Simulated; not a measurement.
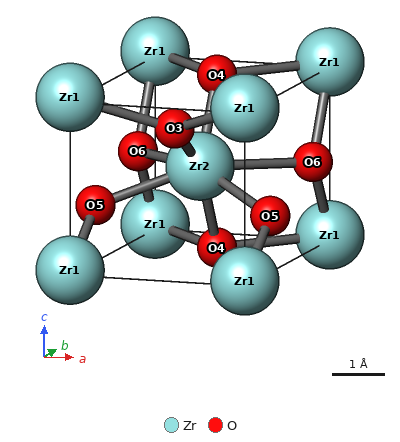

**Figure 1.** The structure as given in the input (ball-and-stick view of the cell of the calculation, set on other vectors, seen slightly off an axis; atoms are numbered from 1 in the order of the input). An atom can appear more than once, as a periodic image.

# ZrO2: single-point calculation

System: ZrO2 (Pmn2₁, 6 atoms in the cell).
Method: DFT PBEsol, scalar-relativistic, plane waves, PAW, PAW set soft_1, no spin polarisation.

The structure derives from an entry of the Crystallography Open Database. Figures and captions count atoms from 1; the log counts them from 0 in places.

## Input file
```yaml
crystal:
  lattice:
    - [3.4170535892, 0.0, 0.0]
    - [0.0, 3.584447277, 0.0]
    - [0.0, 0.0, 5.1787650256]
  atoms:
    - { symbol: Zr, position: [0.0296149313, 0.0, 0.0] }
    - { symbol: Zr, position: [0.5296149313, 0.5, 0.5] }
    - { symbol: O, position: [-0.1735274512, 0.5, 0.2012337778] }
    - { symbol: O, position: [0.0046692174, 0.5, 0.7012337778] }
    - { symbol: O, position: [0.3264725488, 0.0, 0.2987662222] }
    - { symbol: O, position: [0.5046692174, 0.0, 0.7987662222] }
basis:
  ecutwfc: 520.0
kpoints:
  mp_grid: { grid: [6, 6, 6] }
hamiltonian:
  xc: pbesol
  pseudopotentials: { kind: paw, paw: { folder: soft_1 } }
scf:
  occupations: { method: gaussian, width: 0.05 }
output:
  forces: true
  stress: true
  eigenvalues: true
  write_density: true
  write_potential: true
  elf: true
  volumetric_format: npy
```

Hardware: 2 threads of Arm Neoverse V1, 24 GiB of memory available, shared host.

Command:
```bash
dft run input.yaml --threads 2 --pin off --max-ram 4096MiB --backend cpu --events-out ev --progress --plain --runs-dir out
```

## Log
```
Warning: [file] the record states the generating functional pbe (its physics header spells it `PBE`), which answers neither for hamiltonian.xc's functional nor for the pbesol family's — results may be inconsistent (PPs are generated against a specific XC)
Warning: [file] the record states the generating functional pbe (its physics header spells it `PBE`), which answers neither for hamiltonian.xc's functional nor for the pbesol family's — results may be inconsistent (PPs are generated against a specific XC)
Engine: dft, aarch64-unknown-linux-gnu
Pseudopotentials: kind: paw
Pseudopotential: Zr, paw, valence charge 12, recommended cutoff 420 eV (normal), [file]
Pseudopotential: O, paw, valence charge 6, recommended cutoff 420 eV (normal), [file]
Functional definition: PBEsol
  exchange = pbesol_x
  correlation = pbesol_c
Crystal: 6 atoms, lattice volume = 63.431 Å³
Basis set: ecut = 520 eV, 1731 PW (Γ), exchange–correlation on 54×54×80 points (8 copies of the dense FFT grid, shifted against one another)
Bands: 30, of which v1, the nominal top of the filled ones, is band 24 counted from 1 (23 counted from 0)
Symmetry: 4 space group operations
Space group: Pmn21 (ITA 31), of the structure as read, at distance tolerance 4.0e-5 Å
k-points: 64 of 216 (time reversal used)
Non-local potential: Zr, projectors of the file, l = 0: 3, l = 1: 2, l = 2: 2, l = 3: 1
Non-local potential: O, projectors of the file, l = 0: 2, l = 1: 2, l = 2: 1
PAW form: soft (Blöchl's): semilocal exchange-correlation on the pseudo side does not see the compensation charge
PAW frozen core: Zr, regenerated for the run's functional, and the local potential with it (the file was generated under x = pbe(κ = 0.804, μ = 0.2195149727645171), c = pbe(β = 0.06672455060314922))
PAW frozen core: O, regenerated for the run's functional, and the local potential with it (the file was generated under x = pbe(κ = 0.804, μ = 0.2195149727645171), c = pbe(β = 0.06672455060314922))
PAW one-centre angular grid: Zr, 590 points (default); XC on 64 Gauss nodes
PAW one-centre angular grid: O, 110 points (default); XC on 64 Gauss nodes
Initial density: superposition of atomic densities (chi_scale 0.1, normalization cell, long waves kept (reshape's long-wave potential 0.00 eV rms))
Initial wavefunctions: pseudopotential atomic-orbital guess
Functional: x = pbesol(κ = 0.804, μ = 0.12345679012345678), c = pbesol(β = 0.046)
SCF iter   1: F=—  HF=-10510.367692 eV  |F-HF|=—  |Δ(HF+E_count)|=         —  Δρ=6.56e-2  dr2=2.44e0  ethr=3.10e-3  ⟨swp⟩=5.9  Hψ=8226  notcnv=0
preconditioner: auto → Resta (q_TF=auto, 2.604 Å⁻¹)  ε∞=4.2  [insulator: Δε(μ)=3.710 eV  Ē_g=17.329 eV  σ=0.050 eV  W_gap=1.00  n_scr=20 (ndim 8)  ℏωp=30.9 eV  f_vac=0.000  D(μ)=0.00/eV (n_scr^D=0)  ε∞_Penn≈4.2]
SCF iter   2: F=—  HF=-10509.994774 eV  |F-HF|=—  |Δ(HF+E_count)|=   3.73e-1  Δρ=3.58e-2  dr2=6.56e-1  ethr=3.10e-3  ⟨swp⟩=2.8  Hψ=3643  notcnv=0  defer=109
SCF iter   3: F=—  HF=-10509.901740 eV  |F-HF|=—  |Δ(HF+E_count)|=   9.30e-2  Δρ=1.47e-2  dr2=1.52e-1  ethr=1.37e-3  ⟨swp⟩=2.0  Hψ=2879  notcnv=0  defer=109
SCF iter   4: F=—  HF=-10509.877301 eV  |F-HF|=—  |Δ(HF+E_count)|=   2.44e-2  Δρ=3.77e-3  dr2=7.06e-3  ethr=3.16e-4  ⟨swp⟩=2.0  Hψ=3133  notcnv=0  defer=109
SCF iter   5: F=—  HF=-10509.880181 eV  |F-HF|=—  |Δ(HF+E_count)|=   2.88e-3  Δρ=5.96e-4  dr2=2.26e-4  ethr=1.47e-5  ⟨swp⟩=2.8  Hψ=3528  notcnv=0  defer=109
SCF iter   6: F=—  HF=-10509.880359 eV  |F-HF|=—  |Δ(HF+E_count)|=   1.78e-4  Δρ=4.40e-4  dr2=1.00e-4  ethr=4.71e-7  ⟨swp⟩=2.0  Hψ=2866  notcnv=0  defer=109
SCF iter   7: F=—  HF=-10509.880346 eV  |F-HF|=—  |Δ(HF+E_count)|=   1.33e-5  Δρ=1.24e-4  dr2=7.62e-6  ethr=2.09e-7  ⟨swp⟩=2.0  Hψ=2831  notcnv=0  defer=109
SCF iter   8: F=—  HF=-10509.880379 eV  |F-HF|=—  |Δ(HF+E_count)|=   3.30e-5  Δρ=2.51e-5  dr2=2.84e-7  ethr=1.59e-8  ⟨swp⟩=2.0  Hψ=2674  notcnv=0  defer=109
SCF iter   9: F=-10509.880379 eV  HF=-10509.880379 eV  |F-HF|=2.47e-9  |Δ(HF+E_count)|=   2.59e-7  Δρ=2.83e-6  dr2=3.57e-9  ethr=2.08e-10  ⟨swp⟩=14.1  Hψ=13665  notcnv=0
SCF 1 converged in 9 iterations: F = -10509.880379 eV  dr2 = 3.57e-9
  greatest PAW one-centre occupation: 0.996 electrons in one spin orbital (limit 2), on the Zr atom at site 1 (counted from 0), in its partial waves of l = 0
```

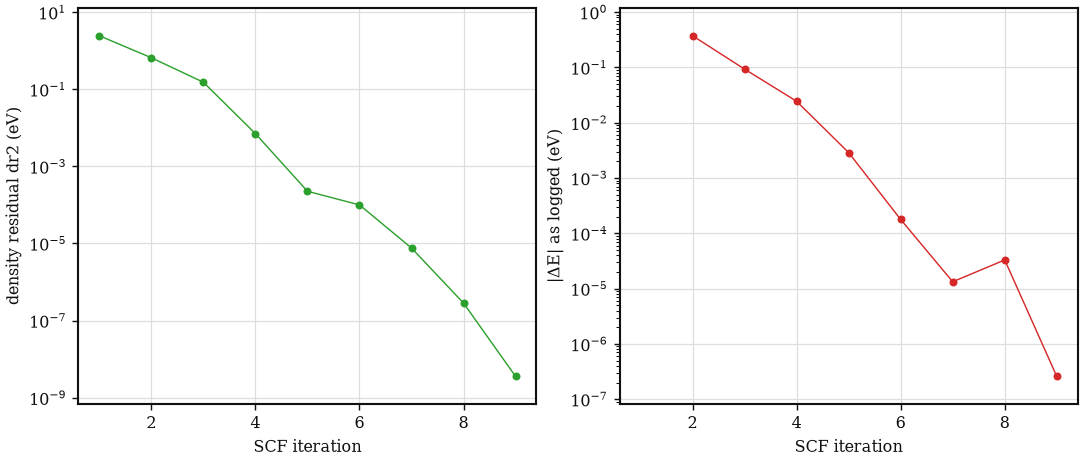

**Figure 2.** Convergence of the self-consistent field: density residual dr2 and size of the energy change against the SCF iteration. The residual falls at every step.

```
SCF converged after 9 iterations
Free energy (F): -10509.880379 eV
Harris-Foulkes:  -10509.880379 eV  (|F-HF|=2.47e-9)
Internal energy: -10509.880379 eV  (E = F + TS)
E sigma→0 (E₀):  -10509.880379 eV
Fermi energy:    13.857399 eV
--- Per-component energies (eV) ---
  E_band       = -102.779647
  E_kinetic    = 1325.728140
  E_local      = -2229.993967  (includes V_loc(G=0)·N_el)
  E_nonlocal   = 361.557578
  E_hartree    = 771.728132
  E_xc         = -597.554974
  E_vxc        = -737.507669  (∫ρ·V_xc dr)
  E_paw        = -6449.074718  (= ΣΔE_a)
  E_vpaw       = -366.020842  (= ΣTr[D̂ρ^β])
  E_aug_tail   = 0.000826  (compensation charges beyond the density's cutoff)
  E_ewald      = -3692.743990
  E_core_change = 0.472594  (= ΣΔE_core)
  E_smearing   = -0.000000  (= −TS)
  E_closure    = 0.000000  (closes the sum)
  Σ components = -10509.880379   (vs F -10509.880379, Δ=0.00e0)
--- Forces (eV/Å), atoms counted from 1 ---
  atom   1  Zr    -2.95712857     0.00000000    -2.46756767
  atom   2  Zr    -2.95712857     0.00000000     2.46756767
  atom   3  O      2.39102152     0.00000000    -3.91091654
  atom   4  O      0.56608961    -0.00000000     1.42541610
  atom   5  O      2.39102152     0.00000000     3.91091654
  atom   6  O      0.56608961     0.00000000    -1.42541610
  max |Σ_I F_I| component: 3.49e-5 eV/Å
--- Stress (GPa, compression-positive) ---
       45.685700       0.000000       0.000000
        0.000000       8.084441       0.000000
        0.000000       0.000000      27.741914
  P = ⅓ Tr σ = 27.1707 GPa (271.707 kbar)
--- Band table (eV; the first three rows and the last of 64) ---
  k-point 0: bands = ["-34.8462", "-34.7676", "-14.0587", "-13.3028", "-12.9821", "-12.9638", "-12.9268", "-12.7404", "-5.7366", "-4.0821", "-3.5119", "-3.1966", "6.6229", "7.1844", "7.4737", "7.8012", "9.0694", "9.0745", "9.3241", "10.6555", "10.9160", "11.5464", "11.7743", "12.1014", "16.1616", "17.4353", "17.5418", "18.1234", "18.6285", "18.7005"]
  k-point 1: bands = ["-34.8410", "-34.7729", "-14.0057", "-13.3147", "-13.0358", "-12.9493", "-12.9399", "-12.7555", "-5.5771", "-4.0713", "-3.5395", "-3.3429", "6.8307", "7.1706", "7.2786", "8.2744", "8.4394", "8.8991", "10.0215", "10.5080", "10.6856", "11.4902", "11.8050", "12.0271", "16.2466", "17.2429", "17.7443", "18.2142", "18.8181", "18.9429"]
  k-point 2: bands = ["-34.8267", "-34.7872", "-13.8574", "-13.4138", "-13.0981", "-12.9771", "-12.9100", "-12.7962", "-5.1533", "-4.1289", "-3.6813", "-3.5741", "6.9721", "7.4645", "7.5449", "7.6817", "8.4881", "9.1983", "9.5681", "10.5198", "10.7373", "11.3288", "11.8581", "11.8738", "16.4785", "16.9960", "18.1286", "18.2566", "18.7306", "19.4228"]
  k-point 63: bands = ["-34.7564", "-34.7564", "-13.8059", "-13.8059", "-13.4017", "-13.4017", "-13.0884", "-13.0884", "-4.0824", "-4.0824", "-3.3905", "-3.3905", "7.1520", "7.1520", "7.4211", "7.4211", "9.4635", "9.4635", "10.5289", "10.5289", "11.1311", "11.1311", "11.8731", "11.8731", "17.4765", "17.4765", "18.3960", "18.3960", "18.6093", "18.6093"]
```

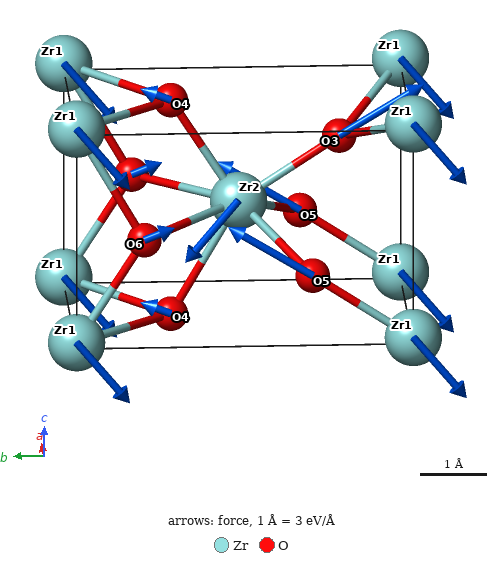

**Figure 3.** Forces on the atoms as blue arrows (ball-and-stick view of the cell of the calculation, set on other vectors, seen at an oblique angle; atoms are numbered from 1 in the order of the input). The largest act on O3, O5 (4.58 eV/Å); Zr1, Zr2 (3.85 eV/Å); O4, O6 (1.53 eV/Å). The geometry is not a stationary point of this energy.

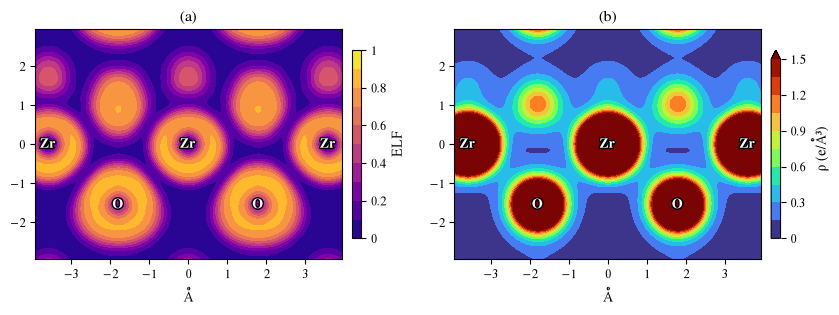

**Figure 4.** (a) ELF; (b) valence electron density on the (001) plane of the conventional cell. Atoms in the plane: Zr and O. Away from the nuclei the density in this plane falls to 0.04 e/Å³ at its lowest. The strong features right at Zr lie inside the PAW spheres (semicore, d or f shells) and say nothing about bonding. The fields are those of the smooth PAW valence density.

## Key numbers

```tsv
quantity	value
outcome	converged
space group (tolerance 0.01 Å)	Pmn2₁ (31)
electrons treated	48
free energy	−10509.8804 eV
Fermi energy	13.857 eV
gap on the k-point mesh	3.51 eV
pressure	27.17 GPa
largest force (length of the vector)	4.584 eV/Å
wall time	12 s (CPU time 23 s)
peak memory	0.39 GiB
```

## Notes

The program warns: the PAW datasets were made with another functional.
